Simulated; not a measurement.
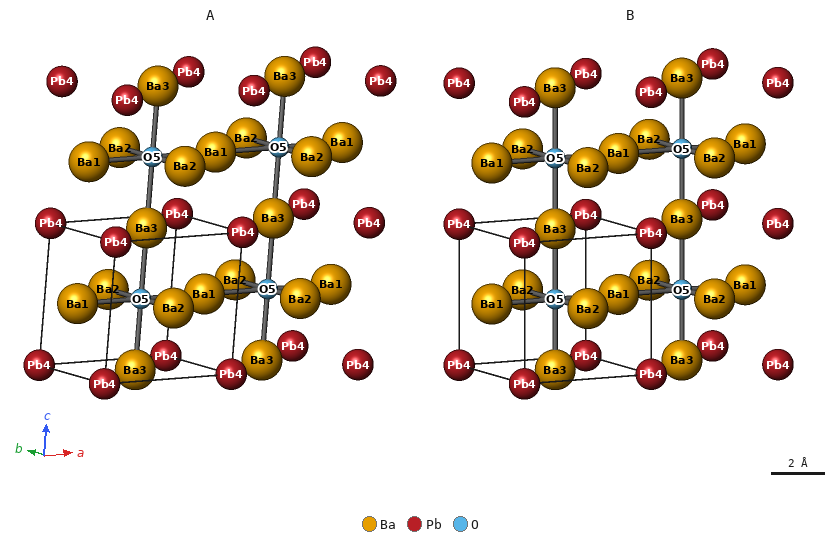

Two geometries of crystalline Ba3PbO (set up in Pm-3m): one is the relaxed structure, the other was perturbed away from it. The picture is a ball-and-stick view of the cell of the calculation, repeated 2 × 1 × 2 with one cell outlined, seen from a free direction.

Method: DFT PBEsol, scalar-relativistic, plane waves, PAW. Settings: plane-wave cutoff 420 eV; k-point mesh 8 × 8 × 8; occupations gaussian; smearing width 0.1 eV; no spin polarisation.

Question: Which one is perturbed?

Answer: Structure A is the perturbed one. Shear of c along a, +9.0 %, is applied. Symmetry leaves the atoms no freedom, so this is a single point. The energy rises by 22.5 meV per atom. Pressure: 0.0 GPa before, 0.0 GPa after. The principal stresses (compression positive) are 2.6 GPa along [1 0 −1], −0.2 GPa along b, −2.5 GPa along [1 0 1]. All forces vanish by symmetry. Among the bonded contacts that change: Ba–O 2.708 → 2.708 to 2.718 Å. The space group (tolerance 0.01 Å) goes from Pm-3m (No. 221) to P2/m (No. 10).

Of two of the runs behind this (PBEsol single point; inputs of 5 atoms), the shorter needed 6 s of wall time and the longer 29 s, on one thread of Intel Xeon 6975P-C (Granite Rapids). The hosts were shared, and the program was a development build.
